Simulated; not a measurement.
**Zr: 5 runs along one coordinate**

System: Zr (P2₁/m, 2 atoms in the cell).
Method: DFT PBE, scalar-relativistic, plane waves, PAW, no spin polarisation.

The 5 runs differ only in the geometry, by a shift of atoms along one path in a fixed cell. The shift s is measured from run 3: Zr1 moves along the Cartesian direction (0.00, 1.00, 0.00). The structure derives from an entry of the Crystallography Open Database.

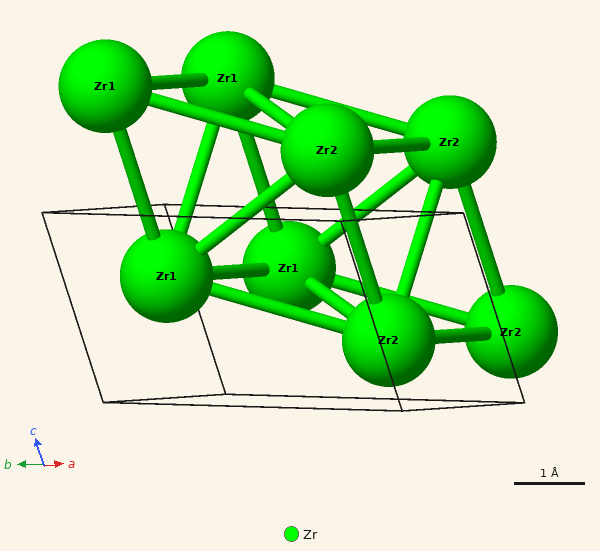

Figure 1. The structure of run 3 (ball-and-stick view of the cell of the calculation, set on other vectors, repeated 2 × 1 × 2, seen at an oblique angle; atoms are numbered from 1 in the order of the input). An atom can appear more than once, as a periodic image.

**Input of run 3**
```yaml
crystal:
  lattice:
    - [3.2319982225, 0.0, 0.0]
    - [-1.6159991112, 2.7989925657, 0.0]
    - [0.0, 0.0, 5.147]
  atoms:
    - { symbol: Zr, position: [0.2405115001, 0.6666666667, 0.25] }
    - { symbol: Zr, position: [0.6666666667, 0.3333333333, 0.75] }
basis:
  ecutwfc: 420
kpoints:
  mp_grid: { grid: [18, 18, 10] }
hamiltonian:
  xc: pbe
scf:
  occupations: { method: gaussian, width: 0.15 }
output:
  forces: true
  stress: true
  eigenvalues: true
```

Command:
```bash
dft run input.yaml --threads 1 --pin off --max-ram 2560MiB --backend cpu --events-out ev --progress --plain --runs-dir out
```

Run 2 differs from it as follows:
```diff
-    - { symbol: Zr, position: [0.2405115001, 0.6666666667, 0.25] }
+    - { symbol: Zr, position: [0.1869207897, 0.5594852459, 0.25] }
```

**Results, with one run withheld**

| run | shift s of Zr1 (Å) | free energy per atom, from the lowest run given (meV) | pressure (GPa) | force along the path (eV/Å) |
| --- | --- | --- | --- | --- |
| 1 | −0.6000 | 56.18 | −1.07 | 0.237 |
| 2 | −0.3000 | ? | ? | ? |
| 3 | 0.0000 | 0.00 | 0.06 | 0.023 |
| 4 | 0.3000 | 14.43 | −0.22 | −0.203 |
| 5 | 0.6000 | 65.29 | −1.09 | −0.534 |

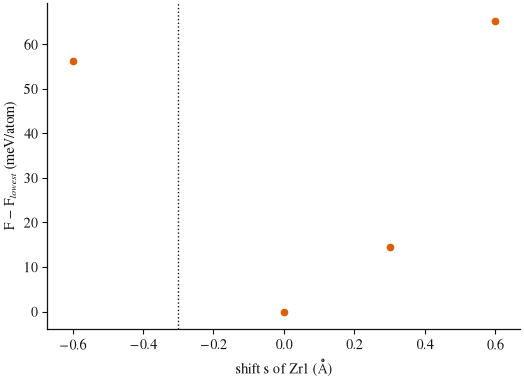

Figure 2. Free energy per atom of the runs given; the dotted line marks run 2.

Estimate the energy of run 2 from the others.

A quadratic polynomial in the coordinate, fitted to the 4 runs given, misses them by at most 1.76 meV per atom. With x = s − 0.0750, it reads F = 0.15774 + 32.622 x + 171.77 x² (meV per atom). At run 2 it gives 12.08 meV per atom, and the run itself gives 19.33. The slope of the fit gives a force −dF/ds of 0.192 eV/Å along the path (summed over the atoms that move), and the printed forces give 0.215 eV/Å. The fit has its minimum at s = −0.0200 Å. The fit misses that run by 7.25 meV per atom.

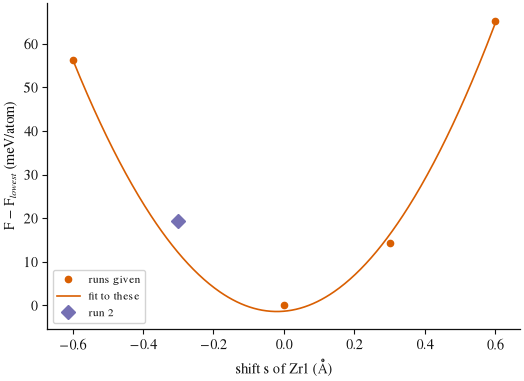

Figure 3. The fit and the withheld run.

**Output, shortened to warnings, some set-up lines, iterations and results (run 2)**
```
Basis set: ecut = 420 eV, 929 PW (Γ), exchange–correlation on 48×48×72 points (8 copies of the dense FFT grid, shifted against one another)
Symmetry: 4 space group operations
k-points: 984 of 3240
Initial density: superposition of atomic densities (neutral atoms: chi_scale 0, normalization atom), corrected by the library's trained network
[...]
SCF iter   1: F=—  HF=-8367.605315 eV  |F-HF|=—  |Δ(HF+E_count)|=         —  Δρ=2.49e-3  dr2=1.87e-3  ethr=1.77e-3  ⟨swp⟩=4.6  Hψ=65819  notcnv=0
SCF iter   2: F=—  HF=-8367.604285 eV  |F-HF|=—  |Δ(HF+E_count)|=   1.03e-3  Δρ=1.55e-3  dr2=7.65e-4  ethr=7.81e-6  ⟨swp⟩=2.8  Hψ=34137  notcnv=0
SCF iter   3: F=—  HF=-8367.604469 eV  |F-HF|=—  |Δ(HF+E_count)|=   1.84e-4  Δρ=3.04e-4  dr2=2.65e-5  ethr=3.19e-6  ⟨swp⟩=2.7  Hψ=24897  notcnv=0
SCF iter   4: F=—  HF=-8367.604459 eV  |F-HF|=—  |Δ(HF+E_count)|=   9.37e-6  Δρ=1.38e-4  dr2=5.89e-6  ethr=1.10e-7  ⟨swp⟩=2.0  Hψ=25708  notcnv=0
SCF iter   5: F=—  HF=-8367.604459 eV  |F-HF|=—  |Δ(HF+E_count)|=   6.35e-7  Δρ=2.16e-5  dr2=1.38e-7  ethr=2.45e-8  ⟨swp⟩=2.0  Hψ=25256  notcnv=0
SCF iter   6: F=-8367.604459 eV  HF=-8367.604459 eV  |F-HF|=2.86e-9  |Δ(HF+E_count)|=   1.84e-8  Δρ=5.00e-6  dr2=6.36e-9  ethr=4.17e-10  ⟨swp⟩=3.5  Hψ=44671  notcnv=0
SCF 1 converged in 6 iterations: F = -8367.604459 eV  dr2 = 6.36e-9
SCF converged after 6 iterations
Free energy (F): -8367.604459 eV
Harris-Foulkes:  -8367.604459 eV  (|F-HF|=2.86e-9)
Internal energy: -8367.577799 eV  (E = F + TS)
E sigma→0 (E₀):  -8367.591129 eV
Entropy (-TS):   -0.026660 eV (-13.330 meV/atom)
Fermi energy:    13.859276 eV
--- Per-component energies (eV) ---
  E_band       = -194.088880
  E_kinetic    = 665.399077
  E_local      = -1259.502824  (includes V_loc(G=0)·N_el)
  E_nonlocal   = 161.368569
  E_hartree    = 390.591902
  E_xc         = -322.885740
  E_vxc        = -381.298512  (∫ρ·V_xc dr)
  E_paw        = -5908.347539  (= ΣΔE_a)
  E_vpaw       = -161.237111  (= ΣTr[D̂ρ^β])
  E_aug_tail   = 0.000049  (compensation charges beyond the density's cutoff)
  E_ewald      = -2094.201292
  E_smearing   = -0.026660  (= −TS)
  E_closure    = 0.000000  (closes the sum)
  Σ components = -8367.604459   (vs F -8367.604459, Δ=0.00e0)
--- Forces (eV/Å), atoms counted from 1 ---
  atom   1  Zr     0.27341354     0.21499011     0.00000000
  atom   2  Zr    -0.27341354    -0.21499011     0.00000000
  max |Σ_I F_I| component: 2.78e-17 eV/Å
--- Stress (GPa, compression-positive) ---
        0.501777       2.209546       0.000000
        2.209546      -2.618286       0.000000
        0.000000       0.000000       0.935887
  P = ⅓ Tr σ = -0.3935 GPa (-3.935 kbar)
```

Timing: 5 timed runs behind this (PBE single point; inputs of 2 atoms) took 32 to 36 s of wall time each (median 34 s), on one thread of Arm Neoverse V1. The hosts were shared, and the program was a development build.
